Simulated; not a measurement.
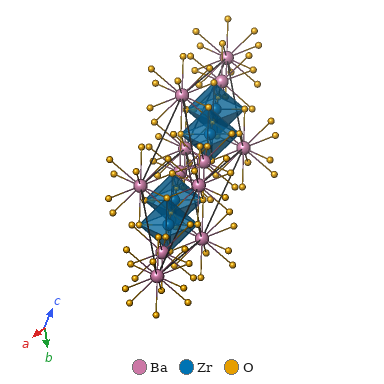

System: Ba₃Zr₂O₇, space group I4/mmm (No. 139). The picture shows the cell.

Starting cell:
```xyz
12
Lattice="-2.0897 2.0897 10.8247 2.0897 -2.0897 10.8247 2.0897 2.0897 -10.8247" Properties=species:S:1:pos:R:3 pbc="T T T"
Ba    0.0000    0.0000    0.0000
Ba    0.0000    0.0000   17.6256
Ba    0.0000    0.0000    4.0238
Zr    0.0000    0.0000   12.9384
Zr    0.0000    0.0000    8.7111
O     2.0897    0.0000    2.0863
O     0.0000    0.0000   10.8247
O     0.0000    0.0000   15.0221
O     2.0897    0.0000    8.7384
O     0.0000    2.0897    2.0863
O     0.0000    0.0000    6.6273
O     0.0000    2.0897    8.7384
```

Method: Born effective charges by linear response at the zone centre, in units of the proton charge, Cartesian axes of the given cell; DFT, PBEsol, plane waves, PAW. Level: PBEsol, no spin polarisation.

```csv
setting,value
periodic directions,3
potentials,PAW
wave cutoff,420 eV
k mesh,6×6×6
```

Predict the mean Born effective charge of each atom. The cases: Ba 1; Ba 2; Ba 3; Zr 1; Zr 2; O 1; O 2; O 3; O 4; O 5; O 6; O 7.

Zr 1 and Zr 2 share the largest size, 5.83 e, and the charges add up to 0.00 e. O 1, O 4, O 5 and O 7 are equally anisotropic; for O 1: its diagonal components run from −4.71 to −1.87 e.

```csv
atom,mean Born effective charge (e),Born charge xx (e),Born charge zz (e)
Ba 1,2.74,2.781,2.664
Ba 2,2.71,2.531,3.078
Ba 3,2.71,2.531,3.078
Zr 1,5.83,5.974,5.548
Zr 2,5.83,5.974,5.548
O 1,-2.88,-2.067,-1.870
O 2,-2.89,-2.054,-4.576
O 3,-2.70,-2.089,-3.931
O 4,-2.88,-4.712,-1.870
O 5,-2.88,-4.712,-1.870
O 6,-2.70,-2.089,-3.931
O 7,-2.88,-2.067,-1.870
```

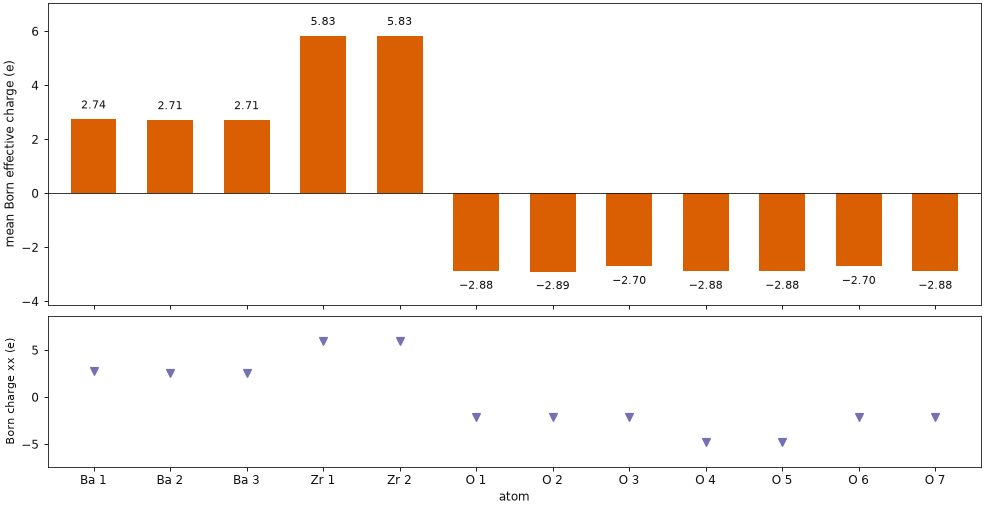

Limits of the calculation: empty bands loosely converged; reference bands not vouched for.

The PBEsol phonon run behind this took 5.8 min on one NVIDIA H100 GPU, with 2 threads of AMD EPYC 7R13 (Zen 3). The host was shared, so the time is rough. The program was a development build.
